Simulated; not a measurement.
The structure in question:

```
W
1.0
     3.18356    0.00000    0.00000
     0.00000    3.18356    0.00000
     0.00000    0.00000    3.18356
W
2
Direct
  0.00000 0.00000 0.00000
  0.50000 0.50000 0.50000
```

**Work out the structure from the coordinates.**

The element is tungsten. Space group Im-3m (No. 229), lattice body-centred cubic. In terms of structure types, this is body-centred cubic (W type). The cell holds two atoms. W bonds to eight W in a cubic arrangement at 2.76 Å. Some metal-metal contacts may not be counted. The bonds build a three-dimensional framework.

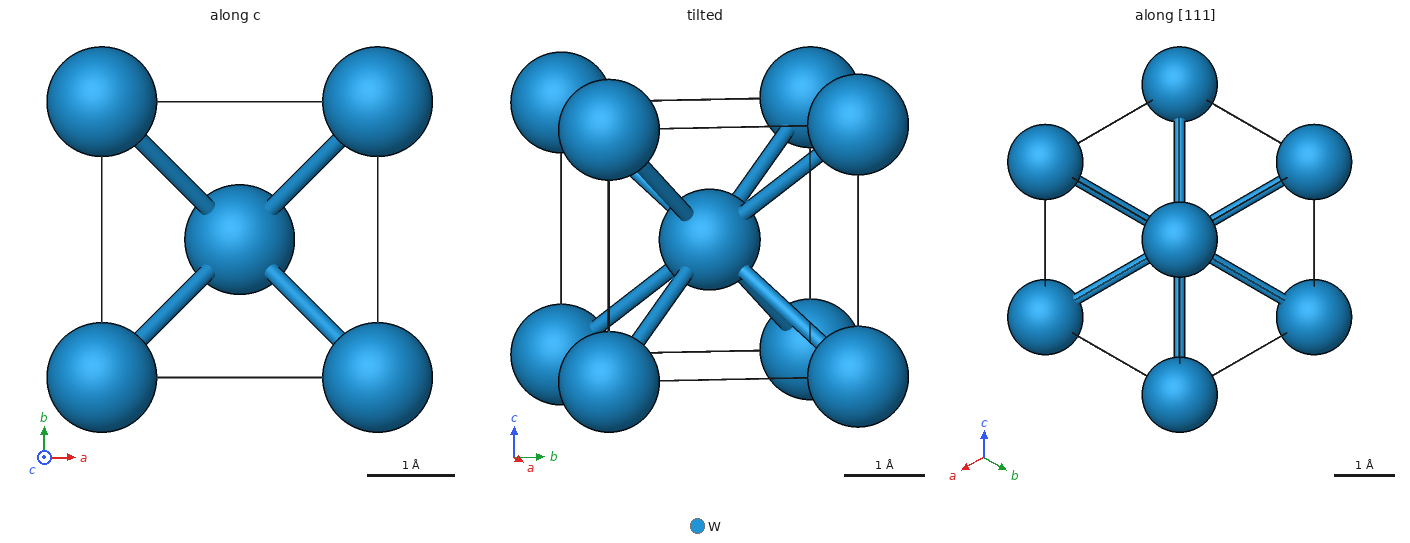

Ball-and-stick representation of a periodic structure, projected along the c axis, slightly off an axis and along [111]. The box is the conventional unit cell; atoms on or close to its faces, edges and corners are drawn wherever they repeat.

The cell started as a measured structure from the Crystallography Open Database. Earlier steps of the study may have refined or changed the cell and positions. It was run through an electronic-structure code as a DFT input.

The PBE single point behind this (4 atoms in its input) took 24 s on 2 threads of AMD EPYC 7R32 (Zen 2), with a peak memory of 0.96 GiB. Launch command: `dft run input.yaml --threads 2 --pin off --max-ram 5120MiB --backend cpu --events-out ev --progress --plain --runs-dir out`. The host was shared, and the program was a development build.
